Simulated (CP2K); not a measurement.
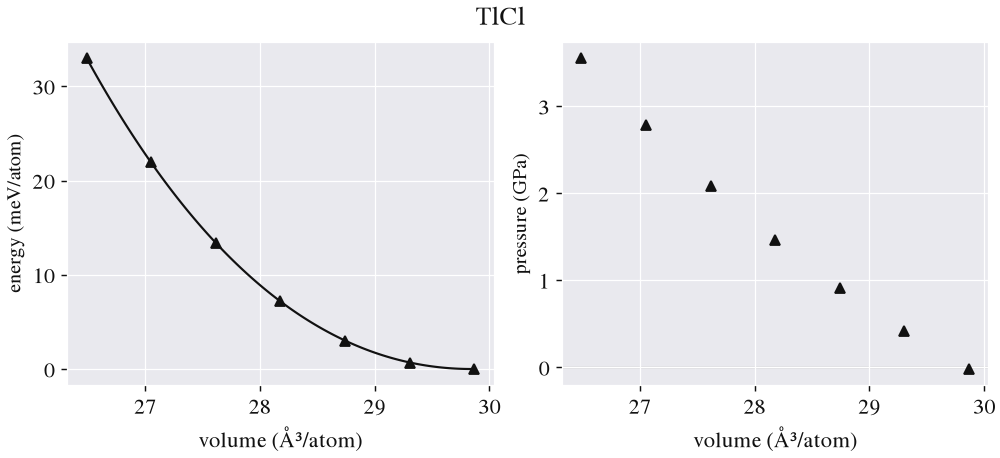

The plot gives the computed energy and pressure against volume for TlCl, space group Pm-3m (No. 221).

Structure:
```xyz
2
Lattice="3.8340 0.0000 0.0000 0.0000 3.8340 0.0000 0.0000 0.0000 3.8340" Properties=species:S:1:pos:R:3 pbc="T T T"
Tl    0.0000    0.0000    0.0000
Cl    1.9170    1.9170    1.9170
```

Method: DFT in Gaussian orbitals with a plane-wave density, no spin polarisation; energies at scaled volumes of the given cell, shape and fractions fixed, counted from the fit's minimum, third-order Birch-Murnaghan fit (CP2K 2026.2). Level: PBE.

k mesh 7×7×7; occupations Fermi–Dirac; smearing width 0.05 eV; potentials GTH PBE with UZH TZVP basis; density cutoff 6123 eV; program settings ngrids 5, rel cutoff ry 60, cutoff ry 450, basis sets Tl TZVP-MOLOPT-PBE-GTH-q13, basis sets Cl TZVP-MOLOPT-PBE-GTH-q7.

Q: How stiff is the solid, and where is its volume at rest?

A: A third-order Birch–Murnaghan fit gives V0 = 29.84 Å³/atom, B0 = 22 GPa and B′ = 5.1.

Q: Read off the course of the pressure.

A: It falls from 3.56 GPa at volume 26.49 Å³/atom to −0.02 GPa at 29.87 Å³/atom.

Caveats: the fit and the printed pressures don't fully agree, or the minimum lies near the end of the range; spin-orbit coupling left out, heavy elements.

The computed values:

```csv
volume (Å³/atom),energy (meV/atom),pressure (GPa)
26.49,33.05,3.56
27.05,21.93,2.78
27.62,13.40,2.08
28.18,7.19,1.46
28.74,3.02,0.91
29.31,0.69,0.42
29.87,0.00,-0.02
```

Time and hardware: the PBE equation of state behind this (2 atoms in its input) needed 3.2 min of wall time on one thread of Arm Neoverse V1. The host was shared, so the time is rough.
